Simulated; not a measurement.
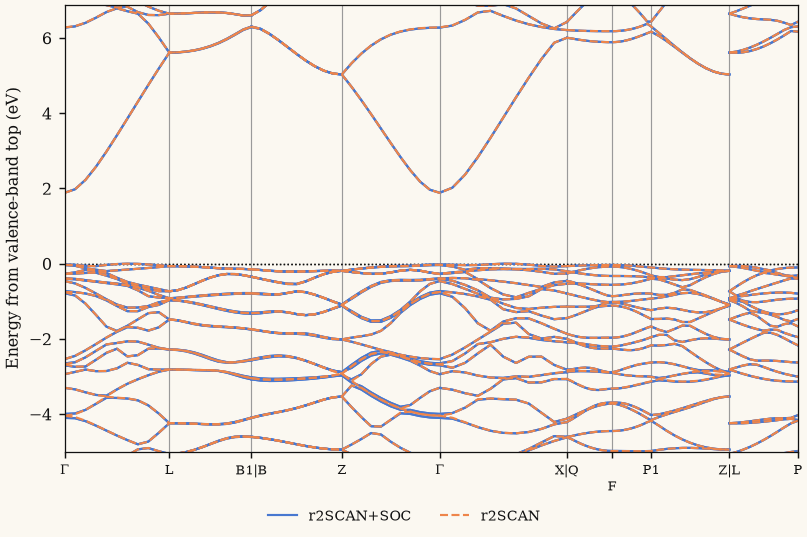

Band structures of corundum-type In2O3, space group R-3c (No. 167), 10 atoms in the primitive cell (a = 5.487 Å, c = 14.510 Å (hexagonal axes)), by two methods on the same cell. Each is counted from its own valence-band top.

Question: How do the methods compare?

Answer: The gap hardly changes: r2SCAN+SOC gives a gap of 1.89 eV along the path and r2SCAN gives a gap of 1.88 eV along the path.

Settings. r2SCAN+SOC: built-in PAW, spin-orbit coupling, no magnetisation, 6×6×6 k mesh, 500 eV cutoff, Fermi-Dirac smearing of 0.05 eV. r2SCAN: built-in PAW, no spin polarisation, no spin-orbit coupling, 6×6×6 k mesh, 500 eV cutoff, Fermi-Dirac smearing of 0.05 eV.

In reduced coordinates of the cell that was run, L is (0.5, 0, 0), B1 is (0.5, 0.238, −0.238), B is (0.762, 0.5, 0.238), Z is (0.5, 0.5, 0.5), X is (0.369, 0, −0.369), Q is (0.631, 0.369, 0), F is (0.5, 0.5, 0), P1 is (0.631, 0.631, 0.238) and P is (0.762, 0.369, 0.369). Bands are joined in order of energy. The PAW data sets were made with another functional. LDA, GGA and most meta-GGA functionals understate gaps. The usual form of In2O3 is bixbyite.

Wall times with 10 atoms in the input: r2SCAN band structure, 13 s on 4 threads of Intel Xeon Platinum 8375C (Ice Lake); r2SCAN band structure with spin-orbit coupling, 3.7 min on 4 threads of Arm Neoverse V2. The times give a sense of scale, and aren't a controlled comparison. The hosts were shared, so the times are rough. The program was a development build.
